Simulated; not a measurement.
The structure in question:

```yaml
crystal:
  lattice:
    - [3.24940, 0.00000, 0.00000]
    - [-1.62470, 2.81406, 0.00000]
    - [0.00000, 0.00000, 5.20380]
  atoms:
    - { symbol: Zn, position: [0.33522, 0.67372, 0.00000] }
    - { symbol: Zn, position: [0.66150, 0.33522, 0.50000] }
    - { symbol: O, position: [0.34886, 0.68370, 0.38210] }
    - { symbol: O, position: [0.64787, 0.32524, 0.88210] }
```

Q: Give a crystallographic description of this input.

A: The formula is ZnO. Strictly the space group is P2_1 (No. 4, within 0.01 Å). It is a distorted form of a primitive hexagonal structure, space group P6_3mc (No. 186) within 0.25 Å: wurtzite. Content of the cell: 2 Zn, 2 O (Z = 2). About every Zn there are four O in a tetrahedral arrangement at 1.93 to 2.03 Å. Each O is bonded to four Zn in a tetrahedral arrangement at 1.93 to 2.03 Å. The bonds build a three-dimensional framework.

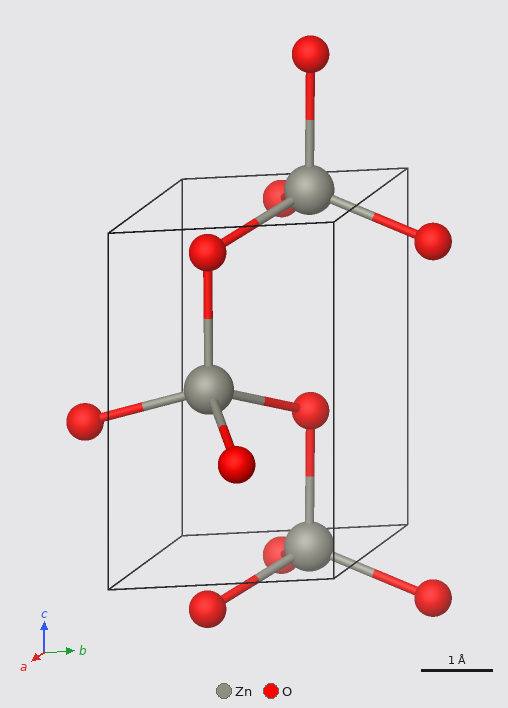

This ball-and-stick model is shown slightly off an axis. The wireframe shows the unit cell. Some neighbours outside the box are added.

The initial geometry was a measured structure from the Crystallography Open Database. The cell was then strained or its atoms displaced on purpose. It was run through an electronic-structure code as a DFT input.

At this level of theory the cell isn't at rest (compressed, at 5 GPa), so its distances can differ from those at equilibrium, the more so the softer the solid.

Time and hardware: the PBE single point behind this (4 atoms in its input) took 16 s (wall time) on 2 threads of Arm Neoverse V1, with a peak memory of 0.56 GiB. Launch command: `dft run input.yaml --threads 2 --pin off --max-ram 5120MiB --backend cpu --events-out ev --progress --plain --runs-dir out`. The host was shared, and the program was a development build.
